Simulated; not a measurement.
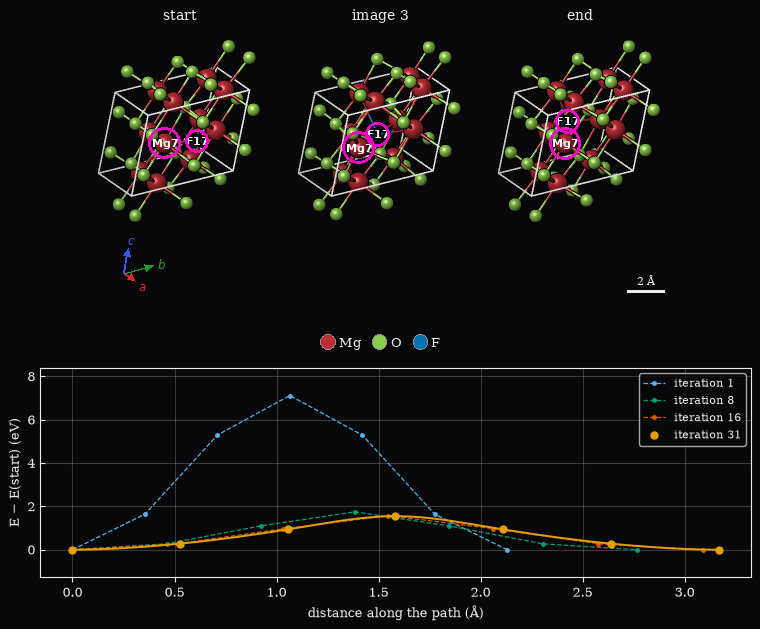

NEB run on MgO with an interstitial F (17 atoms in the cell, charge -1). Images are numbered from 0 (start) to 6 (end). The plot follows the band through its iterations. A ball-and-stick model of the reduced simulation cell (origin moved), seen slightly off an axis. The atoms that move most are ringed. Lengths and directions refer to the drawn axes. Bonds to atoms that aren't drawn are left out.

All numbers below come from DFT PBE, scalar-relativistic, plane waves, PAW. Run with plane-wave cutoff 420 eV; k-point mesh 2 × 2 × 2; Fermi-Dirac smearing 0.02 eV; 5 movable images; climbing image; force threshold 0.03 eV/Å; iteration limit 57; starting path by straight interpolation.

### Did the band converge, and can the barrier be trusted?

The result is final at these settings. The band converged in 31 iterations. The climbing image converged on the top of the path. A check of its curvatures found one unstable direction (−5.8 eV/Å²), as a transition state must have. The first iteration put the highest image at 7.12 eV. The barrier is about 1.55 eV in both directions, with image 3 at the top; the ends have the same energy.

Limits of the set-up: the periodic images lie only 6.0 Å apart, so the values are limited by the cell's size; the cell is charged, on a uniform background, and energies carry no finite-size correction.

PAW datasets: the set soft_1.

Timing: a run of the PBE path search behind this (17 atoms in its input) took 8.2 min of wall time on one thread of Intel Xeon 6975P-C (Granite Rapids), with a peak memory of 0.77 GiB. Launch command: `dft run input.yaml --threads 1 --pin off --max-ram 3072MiB --backend cpu --events-out ev --progress --plain --runs-dir out`. The host was shared, so the time is rough. The program was a development build.
